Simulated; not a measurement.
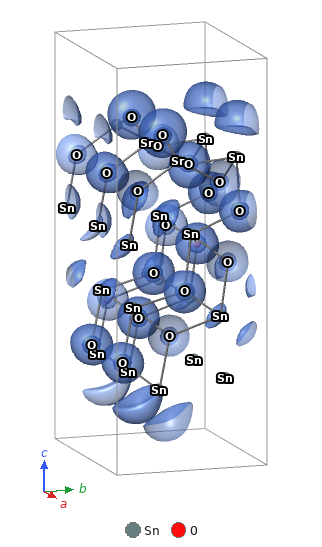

*SnO (slab). Isosurface of the electron localisation function at 0.7 (blue), seen slightly off an axis. Only the valence region is drawn (cores and ρ < 0.01 e/Å³ removed). Sticks mark near contacts.*

The SCF solution may not be the lowest one.

Method: DFT r2SCAN, scalar-relativistic, plane waves, PAW.

Core electrons are frozen (PAW), and the valence fields are smoothed inside the atomic spheres.

```
CELL_PARAMETERS angstrom
3.80803 0.00000 0.00000
0.00000 6.23271 0.00000
0.00000 0.00000 26.35771
ATOMIC_POSITIONS crystal
Sn 0.50000 0.82358 0.29533
Sn 0.00000 0.28162 0.29865
O 0.50000 0.14040 0.32873
O 0.00000 0.35085 0.37992
Sn 0.50000 0.21293 0.41097
Sn 0.00000 0.68968 0.40581
O 0.50000 0.55332 0.43117
O 0.00000 0.74077 0.48697
Sn 0.50000 0.59866 0.51745
Sn 0.00000 0.07922 0.52356
O 0.50000 0.92378 0.54824
O 0.00000 0.14353 0.60394
Sn 0.50000 0.89956 0.63070
Sn 0.00000 0.41118 0.64529
O 0.50000 0.40778 0.67163
O 0.00000 0.68839 0.60891
```

Identify the bonds, lone pairs and shells in this picture.

At this value the surface marks out six lobes on Sn, pointing away from the bonds (lone pairs) and eight regions wrapped around O (the valence shell of each), counted in one cell of 16 atoms. Counts are for one cell; the picture repeats the cell along the surface.

Values along some short contacts:
Sn–O (1.98 Å): the ELF peaks at about 0.80 in the valence shell of O, 0.6 Å from its nucleus, and is about 0.25 at the midpoint: no shared electron pair shows on this line. Sn–O (2.03 Å): the ELF peaks at about 0.75 in the valence shell of O, 0.6 Å from its nucleus, and is about 0.25 at the midpoint: no localised pair shows between them.

Cost: the r2SCAN relaxation behind this (16 atoms in its input) needed 22 min on 2 threads of AMD EPYC 9R45 (Zen 5), with a peak memory of 3.2 GiB. The command was `dft run input.yaml --threads 2 --pin off --max-ram 5120MiB --backend cpu --events-out ev --progress --plain --runs-dir out`. The host was shared, so the time is rough. The program was a development build.
